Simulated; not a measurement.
**Nudged elastic band, with input and output: Al (part 1 of 2)**

The run: nudged elastic band of Al (defect cell, 26 atoms in the cell). Method and program: DFT PBE, scalar-relativistic, plane waves, PAW, no spin polarisation.

The structure derives from an entry of the Crystallography Open Database.

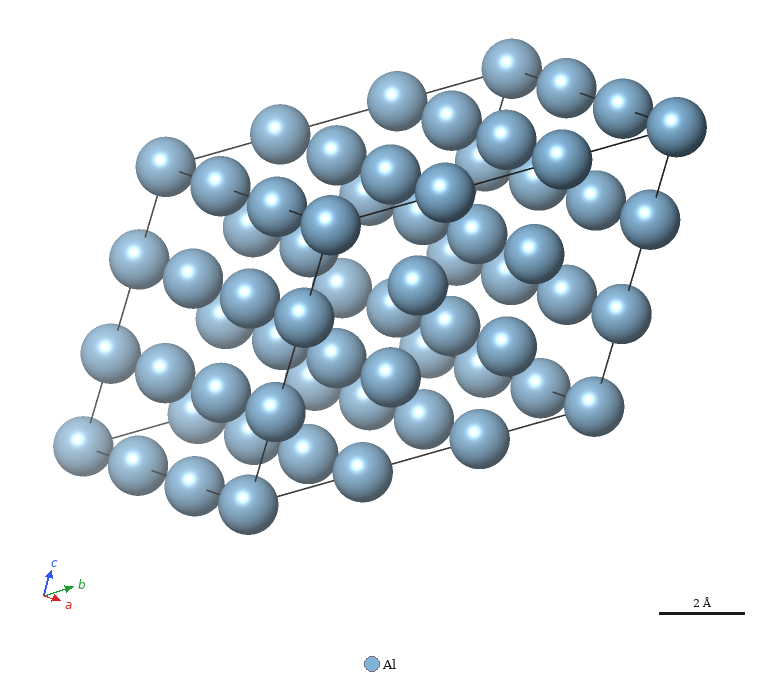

Figure 1. The structure as given in the input (spheres-only view of the cell of the calculation, seen at an oblique angle).

## Summary

| quantity | value |
| --- | --- |
| outcome | converged |
| highest image above the start | 0.456 eV |
| highest image above the end | 0.456 eV |
| electrons treated | 78 |
| hardware | 4 threads of Intel Xeon @ 2.70GHz, 189 GiB of memory available, shared host |
| wall time | 4.1 min (CPU time 11 min) |
| peak memory | 2.6 GiB |

## Remarks

Whether the highest image is a saddle point, and of what order, was not checked.

## The input
```yaml
crystal:
  lattice:
    - [0.0, 6.062185216, -6.062185216]
    - [6.062185216, 6.062185216, 0.0]
    - [6.062185216, 0.0, -6.062185216]
  atoms:
    - { symbol: Al, position: [0.6666666667, 0.004853208, 0.6666666667] }
    - { symbol: Al, position: [0.6666666667, 0.6618134586, 0.6666666667] }
    - { symbol: Al, position: [0.3321399215, 0.9988065882, 0.6702469022] }
    - { symbol: Al, position: [0.3381865414, 0.3333333333, 0.6666666667] }
    - { symbol: Al, position: [0.3381865414, 0.6618134586, 0.6666666667] }
    - { symbol: Al, position: [-0.004853208, 0.004853208, 0.6666666667] }
    - { symbol: Al, position: [-0.004853208, 0.3333333333, 0.6666666667] }
    - { symbol: Al, position: [0.0011934118, 0.6678600785, 0.6630864312] }
    - { symbol: Al, position: [0.6702469022, 0.9988065882, 0.3321399215] }
    - { symbol: Al, position: [0.6666666667, 0.3333333333, 0.3381865414] }
    - { symbol: Al, position: [0.6666666667, 0.6618134586, 0.3381865414] }
    - { symbol: Al, position: [0.3321399215, -0.0011934118, 0.3321399215] }
    - { symbol: Al, position: [0.3321399215, 0.3369135688, 0.3321399215] }
    - { symbol: Al, position: [0.3324341307, 0.6675658693, 0.3324341307] }
    - { symbol: Al, position: [0.0008992026, -0.0008992026, 0.3324341307] }
    - { symbol: Al, position: [-0.004853208, 0.3333333333, 0.3381865414] }
    - { symbol: Al, position: [0.0008992026, 0.6675658693, 0.3324341307] }
    - { symbol: Al, position: [0.6666666667, 0.004853208, -0.004853208] }
    - { symbol: Al, position: [0.6666666667, 0.3333333333, -0.004853208] }
    - { symbol: Al, position: [0.6630864312, 0.6678600785, 0.0011934118] }
    - { symbol: Al, position: [0.3324341307, -0.0008992026, 0.0008992026] }
    - { symbol: Al, position: [0.3381865414, 0.3333333333, -0.004853208] }
    - { symbol: Al, position: [0.3324341307, 0.6675658693, 0.0008992026] }
    - { symbol: Al, position: [0.0008992026, -0.0008992026, 0.0008992026] }
    - { symbol: Al, position: [0.0011934118, 0.3297530978, 0.0011934118] }
    - { symbol: Al, position: [0.0011934118, 0.6678600785, 0.0011934118] }
basis:
  ecutwfc: 420
  xc_grid: 2
kpoints:
  mp_grid: { grid: [3, 3, 3], shift: [0.0, 0.0, 0.0] }
hamiltonian:
  xc: pbe
scf:
  occupations: { method: gaussian, width: 0.1 }
output:
  forces: true
neb:
  images: 5
  f_tol: 0.05
  max_iterations: 70
  order_check: false
  final_atoms:
    - { symbol: Al, position: [0.6666666667, 0.3284801702, 0.6666666667] }
    - { symbol: Al, position: [0.6666666667, 0.6715198298, 0.6666666667] }
    - { symbol: Al, position: [0.3381864965, 1.0, 0.6666666667] }
    - { symbol: Al, position: [0.3381864965, 0.3284801702, 0.6666666667] }
    - { symbol: Al, position: [0.3321399192, 0.6654732525, 0.6702469091] }
    - { symbol: Al, position: [-0.0048531632, 0.0, 0.6666666667] }
    - { symbol: Al, position: [0.0011934141, 0.3345267475, 0.6630864243] }
    - { symbol: Al, position: [-0.0048531632, 0.6715198298, 0.6666666667] }
    - { symbol: Al, position: [0.6666666667, 1.0, 0.3381864965] }
    - { symbol: Al, position: [0.6666666667, 0.3284801702, 0.3381864965] }
    - { symbol: Al, position: [0.6702469091, 0.6654732525, 0.3321399192] }
    - { symbol: Al, position: [0.3321399192, 0.0035802424, 0.3321399192] }
    - { symbol: Al, position: [0.3324340566, 0.3342326101, 0.3324340566] }
    - { symbol: Al, position: [0.3321399192, 0.6654732525, 0.3321399192] }
    - { symbol: Al, position: [-0.0048531632, 0.0, 0.3381864965] }
    - { symbol: Al, position: [0.0008992768, 0.3342326101, 0.3324340566] }
    - { symbol: Al, position: [0.0008992768, 0.6657673899, 0.3324340566] }
    - { symbol: Al, position: [0.6666666667, 0.0, -0.0048531632] }
    - { symbol: Al, position: [0.6630864243, 0.3345267475, 0.0011934141] }
    - { symbol: Al, position: [0.6666666667, 0.6715198298, -0.0048531632] }
    - { symbol: Al, position: [0.3381864965, 0.0, -0.0048531632] }
    - { symbol: Al, position: [0.3324340566, 0.3342326101, 0.0008992768] }
    - { symbol: Al, position: [0.3324340566, 0.6657673899, 0.0008992768] }
    - { symbol: Al, position: [0.0011934141, -0.0035802424, 0.0011934141] }
    - { symbol: Al, position: [0.0011934141, 0.3345267475, 0.0011934141] }
    - { symbol: Al, position: [0.0008992768, 0.6657673899, 0.0008992768] }
```

Command:
```bash
dft run input.yaml --threads 4 --pin off --max-ram 10240MiB --backend cpu --events-out ev --progress --plain --runs-dir out
```

## What the program printed
```
Warning: neb: disabling space-group detection — the band's intermediate images generally break the endpoint symmetry, so no spatial operation reduces the k-mesh or symmetrises the density, except that a semilocal band can use its path's symmetry ahead of convergence; time reversal is kept, so that k and −k are solved as one point where they differ and the mesh holds both, and exact exchange and, on two spinor components, a DFT+U term hold to it where the run has them: on two components no moment then forms, and a state that bears one, which a typed moment (crystal.atoms[].spin; refused beside efield: under a hybrid functional) reaches, can lie lower, under hf by electronvolts; crystal.symmetry.detect: false (a key that needs symmetry detection or time reversal refuses this as the deck is read) with time_reversal: false beside it drops time reversal too
Engine: dft, x86_64-unknown-linux-gnu
Pseudopotentials: kind: paw
Pseudopotential: Al, paw, valence charge 3, recommended cutoff 420 eV (normal), Al.paw
Functional definition: PBE
  parameter kappa = 0.804
  parameter beta = 0.06672455060314922
  exchange = pbe_x(kappa = kappa, mu = beta*pi^2/3)
  correlation = pbe_c(beta = beta)
parallel-image band execution: 4 concurrent image workers
NEB image 0
Crystal: 26 atoms, lattice volume = 445.572 Å³
Basis set: ecut = 420 eV, 8657 PW (Γ), exchange–correlation on 120×120×120 points (8 copies of the dense FFT grid, shifted against one another)
Bands: 65, of which v1, the nominal top of the filled ones, is band 39 counted from 1 (38 counted from 0)
Symmetry: 1 space group operations
k-points: 14 of 27 (time reversal used)
Non-local potential: Al, projectors of the file, l = 0: 2, l = 1: 2, l = 2: 1
PAW form: soft (Blöchl's): semilocal exchange-correlation on the pseudo side does not see the compensation charge
PAW one-centre angular grid: Al, 110 points (default); XC on 64 Gauss nodes
Initial density: superposition of atomic densities (neutral atoms: chi_scale 0, normalization atom), corrected by the library's trained network
Initial wavefunctions: pseudopotential atomic-orbital guess
Functional: x = pbe(κ = 0.804, μ = 0.2195149727645171), c = pbe(β = 0.06672455060314922)
SCF iter   1: F=—  HF=-13973.666331 eV  |F-HF|=—  |Δ(HF+E_count)|=         —  Δρ=1.64e-3  dr2=4.95e-2  ethr=1.77e-3  ⟨swp⟩=8.6  Hψ=4628  notcnv=0  defer=6
preconditioner: auto → Kerker (q_TF=auto, 2.041 Å⁻¹)  [metal: Δε(μ)=0.042 eV  Ē_g=6.575 eV  σ=0.100 eV  W_gap=0.22  n_scr=58 (ndim 8)  ℏωp=15.5 eV  f_vac=0.000  D(μ)=20.49/eV (n_scr^D=168)]
SCF iter   2: F=—  HF=-13973.660214 eV  |F-HF|=—  |Δ(HF+E_count)|=   6.12e-3  Δρ=1.00e-3  dr2=1.68e-2  ethr=6.35e-5  ⟨swp⟩=2.0  Hψ=1077  notcnv=0  defer=8
SCF iter   3: F=—  HF=-13973.657594 eV  |F-HF|=—  |Δ(HF+E_count)|=   2.62e-3  Δρ=1.31e-4  dr2=2.26e-4  ethr=2.15e-5  ⟨swp⟩=2.6  Hψ=1117  notcnv=0  defer=8
SCF iter   4: F=—  HF=-13973.657583 eV  |F-HF|=—  |Δ(HF+E_count)|=   1.10e-5  Δρ=5.61e-5  dr2=3.66e-5  ethr=2.90e-7  ⟨swp⟩=2.0  Hψ=1165  notcnv=0  defer=8
SCF iter   5: F=—  HF=-13973.658029 eV  |F-HF|=—  |Δ(HF+E_count)|=   4.45e-4  Δρ=1.70e-5  dr2=4.10e-6  ethr=4.69e-8  ⟨swp⟩=2.1  Hψ=1008  notcnv=0  defer=8
SCF iter   6: F=—  HF=-13973.658030 eV  |F-HF|=—  |Δ(HF+E_count)|=   1.41e-6  Δρ=4.83e-6  dr2=2.47e-7  ethr=5.25e-9  ⟨swp⟩=2.4  Hψ=1212  notcnv=0  defer=8
SCF iter   7: F=-13973.658030 eV  HF=-13973.658030 eV  |F-HF|=3.95e-10  |Δ(HF+E_count)|=   9.35e-8  Δρ=7.22e-7  dr2=4.85e-9  ethr=1.28e-10  ⟨swp⟩=4.0  Hψ=2582  notcnv=0
SCF 1 converged in 7 iterations: F = -13973.658030 eV  dr2 = 4.85e-9
  greatest PAW one-centre occupation: 0.450 electrons in one spin orbital (limit 2), on the Al atom at site 21 (counted from 0), in its partial waves of l = 0
NSCF: frozen V_eff on 14 k-points
NEB image 6
SCF iter   1: F=—  HF=-13973.666339 eV  |F-HF|=—  |Δ(HF+E_count)|=         —  Δρ=1.64e-3  dr2=4.95e-2  ethr=1.77e-3  ⟨swp⟩=8.1  Hψ=4652  notcnv=0  defer=6
preconditioner: auto → Kerker (q_TF=auto, 2.041 Å⁻¹)  [metal: Δε(μ)=0.042 eV  Ē_g=6.574 eV  σ=0.100 eV  W_gap=0.22  n_scr=58 (ndim 8)  ℏωp=15.5 eV  f_vac=0.000  D(μ)=20.49/eV (n_scr^D=168)]
SCF iter   2: F=—  HF=-13973.660214 eV  |F-HF|=—  |Δ(HF+E_count)|=   6.12e-3  Δρ=1.00e-3  dr2=1.68e-2  ethr=6.35e-5  ⟨swp⟩=2.0  Hψ=1077  notcnv=0  defer=9
SCF iter   3: F=—  HF=-13973.657594 eV  |F-HF|=—  |Δ(HF+E_count)|=   2.62e-3  Δρ=1.30e-4  dr2=2.24e-4  ethr=2.15e-5  ⟨swp⟩=2.5  Hψ=1097  notcnv=0  defer=9
SCF iter   4: F=—  HF=-13973.657583 eV  |F-HF|=—  |Δ(HF+E_count)|=   1.10e-5  Δρ=5.56e-5  dr2=3.55e-5  ethr=2.87e-7  ⟨swp⟩=2.0  Hψ=1178  notcnv=0  defer=9
SCF iter   5: F=—  HF=-13973.658029 eV  |F-HF|=—  |Δ(HF+E_count)|=   4.45e-4  Δρ=1.59e-5  dr2=3.28e-6  ethr=4.55e-8  ⟨swp⟩=2.0  Hψ=996  notcnv=0  defer=9
SCF iter   6: F=—  HF=-13973.658030 eV  |F-HF|=—  |Δ(HF+E_count)|=   1.27e-6  Δρ=4.72e-6  dr2=2.18e-7  ethr=4.20e-9  ⟨swp⟩=2.2  Hψ=1140  notcnv=0  defer=9
SCF iter   7: F=-13973.658030 eV  HF=-13973.658030 eV  |F-HF|=5.46e-10  |Δ(HF+E_count)|=   7.79e-8  Δρ=7.07e-7  dr2=4.25e-9  ethr=1.28e-10  ⟨swp⟩=4.0  Hψ=2588  notcnv=0
SCF 2 converged in 7 iterations: F = -13973.658030 eV  dr2 = 4.25e-9
[... from here on the iterations of each SCF are left out, up to the last one ...]
NSCF: frozen V_eff on 14 k-points
NEB end point (image 0): max|allowed force component| = 1.253e-2 eV/Å (the criterion of neb.relax_end_points is 1.000e-2)
NEB end point (image 6): max|allowed force component| = 1.253e-2 eV/Å (the criterion of neb.relax_end_points is 1.000e-2)
NEB image 1
preconditioner: auto → Kerker (q_TF=auto, 2.041 Å⁻¹)  [metal: Δε(μ)=0.036 eV  Ē_g=6.568 eV  σ=0.100 eV  W_gap=0.19  n_scr=58 (ndim 8)  ℏωp=15.5 eV  f_vac=0.000  D(μ)=20.21/eV (n_scr^D=168)]
SCF 3 converged in 7 iterations: F = -13973.399840 eV  dr2 = 2.74e-9
NEB image 2
preconditioner: auto → Kerker (q_TF=auto, 2.041 Å⁻¹)  [metal: Δε(μ)=0.048 eV  Ē_g=6.562 eV  σ=0.100 eV  W_gap=0.25  n_scr=58 (ndim 8)  ℏωp=15.5 eV  f_vac=0.000  D(μ)=17.55/eV (n_scr^D=136)]
SCF 4 converged in 7 iterations: F = -13972.894032 eV  dr2 = 3.58e-9
NEB image 3
preconditioner: auto → Kerker (q_TF=auto, 2.041 Å⁻¹)  [metal: Δε(μ)=0.034 eV  Ē_g=6.567 eV  σ=0.100 eV  W_gap=0.19  n_scr=58 (ndim 8)  ℏωp=15.5 eV  f_vac=0.000  D(μ)=16.90/eV (n_scr^D=136)]
SCF 5 converged in 6 iterations: F = -13972.635161 eV  dr2 = 1.03e-8
NEB image 4
preconditioner: auto → Kerker (q_TF=auto, 2.041 Å⁻¹)  [metal: Δε(μ)=0.048 eV  Ē_g=6.562 eV  σ=0.100 eV  W_gap=0.25  n_scr=58 (ndim 8)  ℏωp=15.5 eV  f_vac=0.000  D(μ)=17.54/eV (n_scr^D=136)]
SCF 6 converged in 7 iterations: F = -13972.894033 eV  dr2 = 3.58e-9
NEB image 5
SCF 7 converged in 7 iterations: F = -13973.399841 eV  dr2 = 2.81e-9
NEB iter   1: max|band force component| = 1.139e0 eV/Å  barrier→ = 1.0229 eV  barrier← = 1.0229 eV  Δτ_max = 0.1404 Å  (48 SCF iters)
NEB image 1
Initial density: handed on by an earlier stage of this run
Initial wavefunctions: those handed on with the density
preconditioner: auto → Kerker (q_TF=auto, 2.041 Å⁻¹)  [metal: Δε(μ)=0.051 eV  Ē_g=6.564 eV  σ=0.100 eV  W_gap=0.27  n_scr=58 (ndim 8)  ℏωp=15.5 eV  f_vac=0.000  D(μ)=19.24/eV (n_scr^D=168)]
SCF 8 converged in 6 iterations: F = -13973.535027 eV  dr2 = 4.06e-8
NEB image 2
preconditioner: auto → Kerker (q_TF=auto, 2.041 Å⁻¹)  [metal: Δε(μ)=0.023 eV  Ē_g=6.563 eV  σ=0.100 eV  W_gap=0.13  n_scr=58 (ndim 8)  ℏωp=15.5 eV  f_vac=0.000  D(μ)=16.19/eV (n_scr^D=136)]
SCF 9 converged in 6 iterations: F = -13973.276592 eV  dr2 = 1.24e-8
NEB image 3
preconditioner: auto → Kerker (q_TF=auto, 2.041 Å⁻¹)  [metal: Δε(μ)=0.012 eV  Ē_g=6.563 eV  σ=0.100 eV  W_gap=0.06  n_scr=58 (ndim 8)  ℏωp=15.5 eV  f_vac=0.000  D(μ)=15.04/eV (n_scr^D=112)]
SCF 10 converged in 6 iterations: F = -13973.141784 eV  dr2 = 4.96e-8
NEB image 4
SCF 11 converged in 6 iterations: F = -13973.276592 eV  dr2 = 1.24e-8
NEB image 5
SCF 12 converged in 6 iterations: F = -13973.535027 eV  dr2 = 4.07e-8
NEB iter   2: max|band force component| = 2.868e-1 eV/Å  barrier→ = 0.5162 eV  barrier← = 0.5162 eV  CI = image 3  Δτ_max = 0.0561 Å  (30 SCF iters)
NEB image 1
preconditioner: auto → Kerker (q_TF=auto, 2.041 Å⁻¹)  [metal: Δε(μ)=0.012 eV  Ē_g=6.564 eV  σ=0.100 eV  W_gap=0.07  n_scr=58 (ndim 8)  ℏωp=15.5 eV  f_vac=0.000  D(μ)=19.39/eV (n_scr^D=168)]
SCF 13 converged in 5 iterations: F = -13973.545097 eV  dr2 = 1.58e-8
NEB image 2
preconditioner: auto → Kerker (q_TF=auto, 2.041 Å⁻¹)  [metal: Δε(μ)=0.046 eV  Ē_g=6.563 eV  σ=0.100 eV  W_gap=0.25  n_scr=58 (ndim 8)  ℏωp=15.5 eV  f_vac=0.000  D(μ)=16.03/eV (n_scr^D=136)]
SCF 14 converged in 5 iterations: F = -13973.317118 eV  dr2 = 7.07e-8
NEB image 3
preconditioner: auto → Kerker (q_TF=auto, 2.041 Å⁻¹)  [metal: Δε(μ)=0.034 eV  Ē_g=6.560 eV  σ=0.100 eV  W_gap=0.19  n_scr=58 (ndim 8)  ℏωp=15.5 eV  f_vac=0.000  D(μ)=14.48/eV (n_scr^D=112)]
SCF 15 converged in 6 iterations: F = -13973.199825 eV  dr2 = 6.70e-9
NEB image 4
SCF 16 converged in 5 iterations: F = -13973.317118 eV  dr2 = 7.07e-8
NEB image 5
SCF 17 converged in 5 iterations: F = -13973.545097 eV  dr2 = 1.58e-8
NEB iter   3: max|band force component| = 6.379e-2 eV/Å  barrier→ = 0.4582 eV  barrier← = 0.4582 eV  CI = image 3  Δτ_max = 0.0143 Å  (26 SCF iters)
NEB image 1
preconditioner: auto → Kerker (q_TF=auto, 2.041 Å⁻¹)  [metal: Δε(μ)=0.011 eV  Ē_g=6.564 eV  σ=0.100 eV  W_gap=0.06  n_scr=58 (ndim 8)  ℏωp=15.5 eV  f_vac=0.000  D(μ)=19.34/eV (n_scr^D=168)]
SCF 18 converged in 5 iterations: F = -13973.546027 eV  dr2 = 1.97e-9
NEB image 2
preconditioner: auto → Kerker (q_TF=auto, 2.041 Å⁻¹)  [metal: Δε(μ)=0.047 eV  Ē_g=6.563 eV  σ=0.100 eV  W_gap=0.25  n_scr=58 (ndim 8)  ℏωp=15.5 eV  f_vac=0.000  D(μ)=16.18/eV (n_scr^D=136)]
SCF 19 converged in 5 iterations: F = -13973.319778 eV  dr2 = 3.75e-9
NEB image 3
preconditioner: auto → Kerker (q_TF=auto, 2.041 Å⁻¹)  [metal: Δε(μ)=0.027 eV  Ē_g=6.559 eV  σ=0.100 eV  W_gap=0.15  n_scr=58 (ndim 8)  ℏωp=15.5 eV  f_vac=0.000  D(μ)=14.73/eV (n_scr^D=112)]
SCF 20 converged in 5 iterations: F = -13973.202575 eV  dr2 = 7.87e-9
NEB image 4
SCF 21 converged in 5 iterations: F = -13973.319778 eV  dr2 = 3.75e-9
NEB image 5
iter 1 solved again at ethr=6.99e-7 eV; its pass at ethr=3.10e-3 eV (dr2=5.45e-4 eV) is discarded
SCF iter   1: F=—  HF=-13973.546007 eV  |F-HF|=—  |Δ(HF+E_count)|=         —  Δρ=2.20e-4  dr2=5.82e-4  ethr=6.99e-7  ⟨swp⟩=2.0  Hψ=3927  notcnv=0
SCF iter   2: F=—  HF=-13973.545914 eV  |F-HF|=—  |Δ(HF+E_count)|=   9.30e-5  Δρ=1.30e-4  dr2=1.83e-4  ethr=6.99e-7  ⟨swp⟩=1.0  Hψ=910  notcnv=0
SCF iter   3: F=—  HF=-13973.545879 eV  |F-HF|=—  |Δ(HF+E_count)|=   3.50e-5  Δρ=1.42e-5  dr2=1.29e-6  ethr=2.35e-7  ⟨swp⟩=2.7  Hψ=1374  notcnv=0
SCF iter   4: F=—  HF=-13973.546027 eV  |F-HF|=—  |Δ(HF+E_count)|=   1.48e-4  Δρ=3.17e-6  dr2=6.78e-8  ethr=1.28e-10  ⟨swp⟩=4.7  Hψ=2684  notcnv=0
SCF iter   5: F=-13973.546027 eV  HF=-13973.546027 eV  |F-HF|=4.24e-10  |Δ(HF+E_count)|=   8.33e-9  Δρ=4.71e-7  dr2=1.98e-9  ethr=8.69e-11  ⟨swp⟩=2.0  Hψ=2601  notcnv=0
SCF 22 converged in 5 iterations: F = -13973.546027 eV  dr2 = 1.98e-9
NEB image 1
NSCF: frozen V_eff on 14 k-points
NEB image 2
NSCF: frozen V_eff on 14 k-points
NEB image 4
NSCF: frozen V_eff on 14 k-points
NEB image 5
NSCF: frozen V_eff on 14 k-points
NEB image 3
NSCF: frozen V_eff on 14 k-points
the band table was solved once a step of the walk had ended and its energy, with any forces and stress, was formed, with the checks that follow a solve (4679 applications of the Hamiltonian). They found nothing against the state; the energy, forces and stress were not computed again (output.eigenvalues in the input reference)
NEB iter   4: max|band force component| = 6.846e-3 eV/Å  barrier→ = 0.4555 eV  barrier← = 0.4555 eV  CI = image 3  Δτ_max = 0.0000 Å  (25 SCF iters)
```

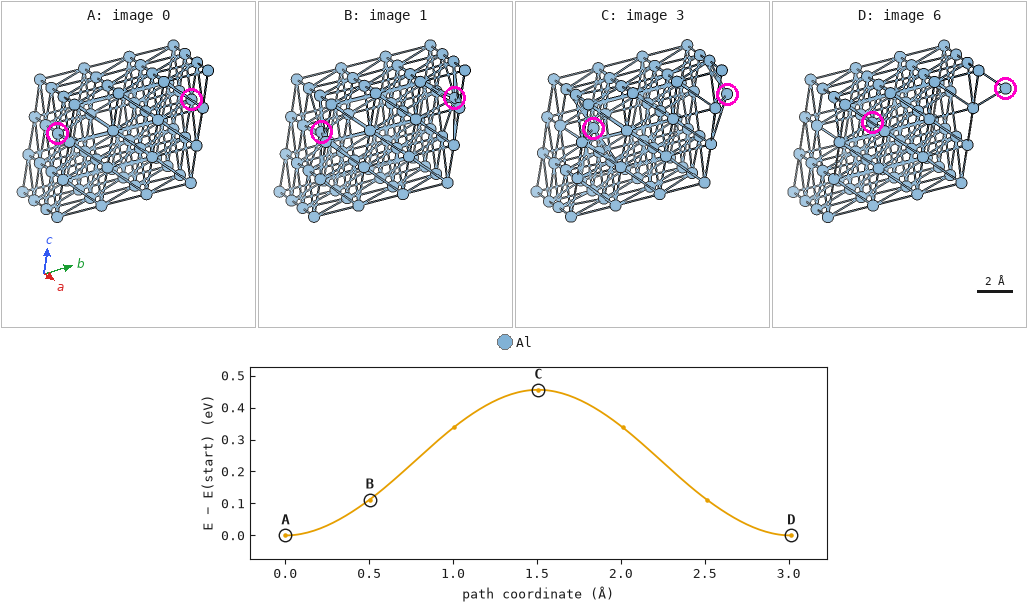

Figure 2. Images of the last band (counted from 0; ball-and-stick, reduced simulation cell, seen slightly off an axis), with the moving atom and its periodic copies ringed, above the energy along the path; the line is a cubic interpolation that uses the forces. The highest image is number 3, 0.455 eV above the start and 0.455 eV above the end (the climbing image); start and end have the same energy. The path is 3.01 Å long, and Al1 moves most (2.77 Å). The band converged in 4 iterations.

```
SCF converged after 5 iterations
Free energy (F): -13973.202575 eV
Harris-Foulkes:  -13973.202575 eV  (|F-HF|=3.57e-9)
Internal energy: -13973.128593 eV  (E = F + TS)
E sigma→0 (E₀):  -13973.165584 eV
Entropy (-TS):   -0.073982 eV (-2.845 meV/atom)
Fermi energy:    7.536374 eV
--- Per-component energies (eV) ---
  E_band       = 248.458844
  E_kinetic    = 584.627595
  E_local      = 211.685835  (includes V_loc(G=0)·N_el)
  E_nonlocal   = 269.821336
  E_hartree    = 12.362756
  E_xc         = -1028.785135
  E_vxc        = -747.195732  (∫ρ·V_xc dr)
  E_paw        = -12150.755682  (= ΣΔE_a)
  E_vpaw       = -95.205989  (= ΣTr[D̂ρ^β])
  E_aug_tail   = -0.000055  (compensation charges beyond the density's cutoff)
  E_ewald      = -1872.085243
  E_smearing   = -0.073982  (= −TS)
  E_closure    = 0.000000  (closes the sum)
  Σ components = -13973.202575   (vs F -13973.202575, Δ=0.00e0)
--- Forces (eV/Å), atoms counted from 1 ---
  atom   1  Al    -0.00000006     0.00000007     0.00000014
  atom   2  Al     0.00000003    -0.00000005     0.00000019
  atom   3  Al     0.00502081     0.00132839    -0.00603565
  atom   4  Al     0.00059488    -0.00059545    -0.00183775
  atom   5  Al    -0.00132819    -0.00502058    -0.00603601
  atom   6  Al    -0.00059495     0.00059572     0.00183766
  atom   7  Al    -0.00502100    -0.00132857     0.00603570
  atom   8  Al     0.00132804     0.00502092     0.00603607
  atom   9  Al     0.00132831     0.00502110    -0.00603552
  atom  10  Al    -0.00059565     0.00059515    -0.00183763
  atom  11  Al    -0.00502090    -0.00132808    -0.00603578
  atom  12  Al     0.00000015     0.00000036     0.00611488
  atom  13  Al     0.00195295     0.00195334     0.00412624
  atom  14  Al    -0.00195359    -0.00195324     0.00412655
  atom  15  Al    -0.00286486    -0.00029116     0.00000046
  atom  16  Al     0.00029105     0.00286479    -0.00000010
  atom  17  Al    -0.00170503     0.00170519     0.00000023
  atom  18  Al     0.00059581    -0.00059511     0.00183744
  atom  19  Al    -0.00132831    -0.00502119     0.00603556
  atom  20  Al     0.00502107     0.00132778     0.00603578
  atom  21  Al    -0.00029117    -0.00286496     0.00000012
  atom  22  Al     0.00286493     0.00029113    -0.00000048
  atom  23  Al     0.00170512    -0.00170504    -0.00000015
  atom  24  Al    -0.00195309    -0.00195337    -0.00412624
  atom  25  Al    -0.00000001    -0.00000050    -0.00611505
  atom  26  Al     0.00195366     0.00195333    -0.00412665
  max |Σ_I F_I| component: 3.82e-9 eV/Å
--- Band table (eV; the first three rows and the last of 14) ---
```
